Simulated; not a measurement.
System: HfS$_{2}$ (slab).

```xyz
6
Lattice="3.6184 0.0000 0.0000 -1.8092 3.1336 0.0000 0.0000 0.0000 23.3216" Properties=species:S:1:pos:R:3 pbc="T T T"
S     1.8092    1.0445    4.4999
Hf    0.0000    0.0000    5.9554
S     0.0000    2.0891    7.4109
S    -0.6031    2.4372   11.5507
Hf    1.2061    1.3927   13.0062
S     3.0153    0.3482   14.4615
```

A point of a scan over the structure, not its minimum; PAW files of the earlier set (soft_1).

Theory: DFT PBE+D3(BJ), scalar-relativistic, plane waves, PAW.

> What will maps of the valence pseudo-density and electron localisation function show?

Hf–S (2.55 Å): the density is about 0.46 e/Å³ at the midpoint; the ELF peaks at about 0.85 in the valence shell of S, 0.8 Å from its nucleus, and is about 0.40 at the midpoint.

> Does the calculation give a band gap?

It is gapped, with a Kohn–Sham gap of 1.2 eV on the k-point mesh, an upper bound to the gap of this method.

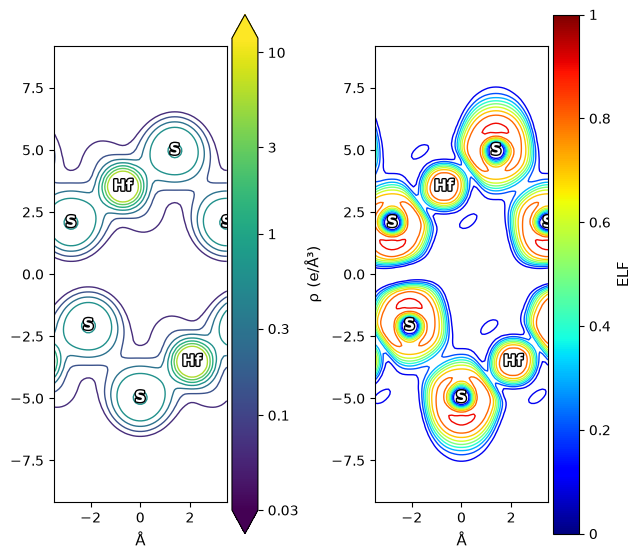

Computed valence pseudo-density and electron localisation function on the (110) plane of the calculation cell, a cut from vacuum to vacuum, in this order. 

The density is the valence pseudo-density of a PAW calculation; it isn't the true density close to the nuclei.

The PBE+D3(BJ) single point behind this (6 atoms in its input) took 46 s on one thread of Arm Neoverse V1, with a peak memory of 0.52 GiB. The command was `dft run input.yaml --threads 1 --pin off --max-ram 3072MiB --backend cpu --events-out ev --progress --plain --runs-dir out`. The host was shared with other jobs. The program was a development build.
